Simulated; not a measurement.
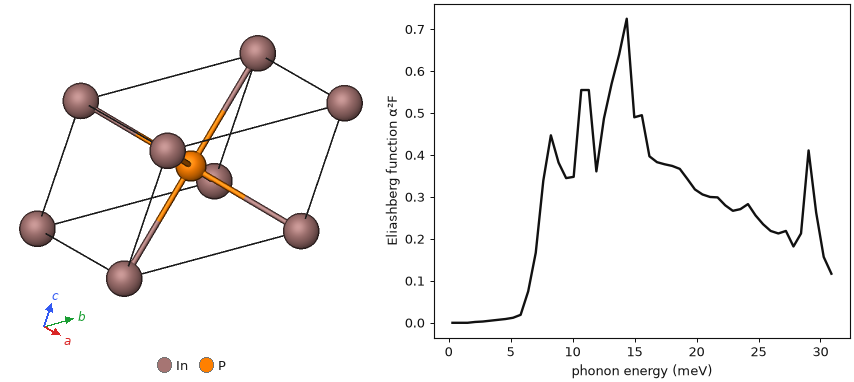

Figure. Eliashberg function α²F against phonon energy for InP, space group Fm-3m (No. 225). The cell is drawn beside the plot.

The strongest peak lies near 14.4 meV, with others near 8.2, 10.7 and 15.6 meV; the spectrum ends near 31.2 meV.

How it was computed, with an electronic-structure code: plane-wave density functional theory, PAW datasets, Methfessel-Paxton smearing 0.2 eV: Eliashberg function alpha2F from a displaced supercell, averaged over each step of the axis. Level: PBE, no spin polarisation.

- PAW set: soft_2
- wave cutoff: 420 eV
- k mesh: 10×10×10
- supercell: (2, 2, 2)
- fine mesh: 20×20×20

Cell as given: a = 3.917 Å, b = 3.917 Å, c = 3.917 Å, α = 60.00°, β = 60.00°, γ = 60.00°; 2 atoms.

Limits of the calculation: no spin-orbit coupling, which matters for these elements; not converged in the fine mesh; small supercell, couplings not converged in it.

Cost: the PBE phonon run behind this needed 19 s of wall time on 8 threads of AMD EPYC 9R45 (Zen 5), with a peak memory of 1.9 GiB. The host was shared, so the time is rough. The program was a development build.
